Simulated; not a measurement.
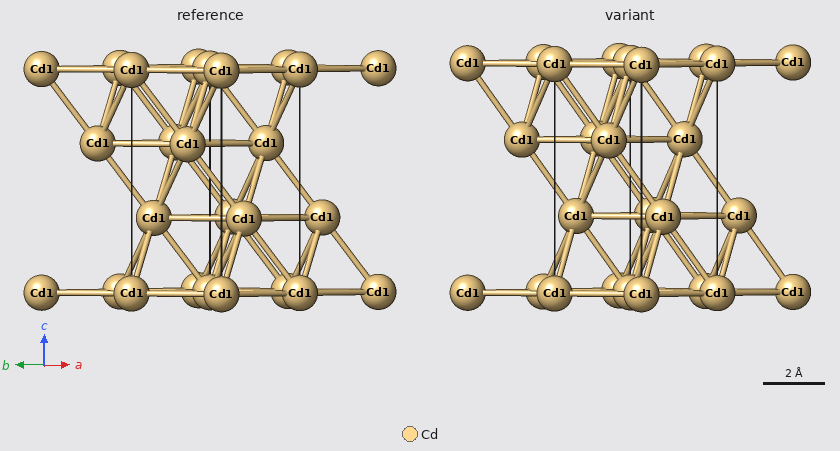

Left: a symmetric starting cell of Cd. Right: the same structure after one change, at the same scale. A ball-and-stick model of the conventional cell (3 times the calculation's cell), repeated 2 × 2 × 1 with one cell outlined, seen from a free direction. Lengths and directions refer to the drawn axes.

Method: DFT PBE, scalar-relativistic, plane waves, PAW. Set-up: plane-wave cutoff 420 eV; k-point mesh 18 × 18 × 18; occupations gaussian; smearing width 0.1 eV; no spin polarisation.

> What was changed?

The cell is strained by +2.6 % along c and −3.4 % across it (volume −4.2 %), the atoms keeping their fractional coordinates. No relaxation follows. The starting cell wasn't computed here and needn't be at equilibrium, so the pressure needn't be due to the change alone.

> And its effect?

Near-neighbour distances before and after: Cd–Cd 3.216 → 3.107 Å, Cd–Cd 3.074 → 3.088 Å. The space group stays R-3m (No. 166). The pressure is 4.4 GPa (not all of it need come from the change, since the unchanged cell can be under pressure at this level too). The principal stresses (compression positive) are 4.6 GPa along c and 4.3 GPa across it. All forces vanish by symmetry.

Timing: the PBE single point behind this took 18 s on one thread (processor not recorded). Launch command: `dft run input.yaml --threads 1 --pin off --max-ram 1331MiB --backend cpu --events-out ev --progress --plain --runs-dir out`. The program was a development build.
